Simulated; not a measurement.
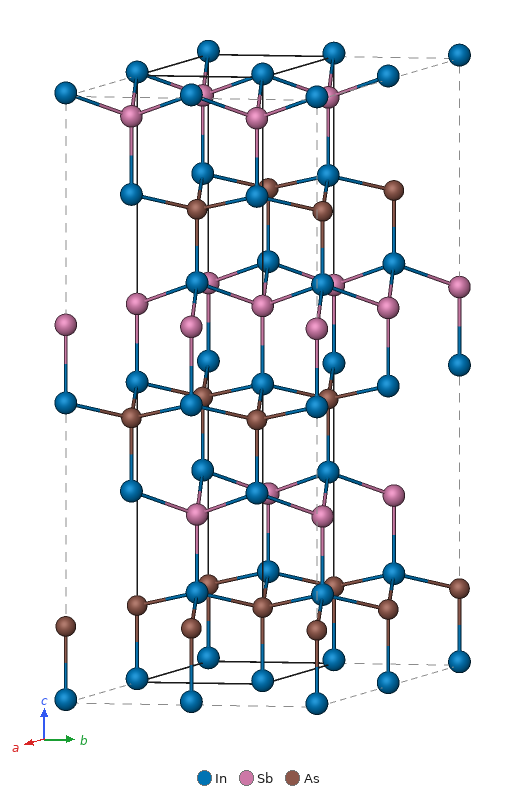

This ball-and-stick model is shown from a general direction. A 2×2×1 array of cells is drawn; the conventional unit cell has the solid edges. Cell: a = 4.274 Å, b = 4.274 Å, c = 21.020 Å, α = 90.00°, β = 90.00°, γ = 120.00°.

Describe the arrangement of the atoms.

- Its composition is In$_{2}$SbAs.
- The atoms follow space group R3m (No. 160); the Bravais lattice is rhombohedral (trigonal R).
- The cell has 12 atoms, namely 6 In, 3 Sb, 3 As.
- Each Sb atom is coordinated by four In in a tetrahedral arrangement at about 2.7 Å. Each As atom has four In in a tetrahedral arrangement at about 2.5 Å around it. In takes two kinds of site: 3a with three Sb and one As in a tetrahedral arrangement (about 2.7 Å to Sb, 2.5 Å to As); 3a with three As and one Sb in a tetrahedral arrangement (about 2.6 Å to As, 2.7 Å to Sb).
- The bonds build a three-dimensional framework.

Its origin is a structure listed in the Materials Project. The cell was then strained or its atoms displaced on purpose. It was set up as input for a calculation with the program.

Timing: the PBEsol phonon run behind this was stopped at its time limit after 8.7 min of wall time on 2 threads of Intel Xeon Platinum 8259CL (Skylake/Cascade Lake), with a peak memory of 5.3 GiB. The host was shared, and the program was a development build.
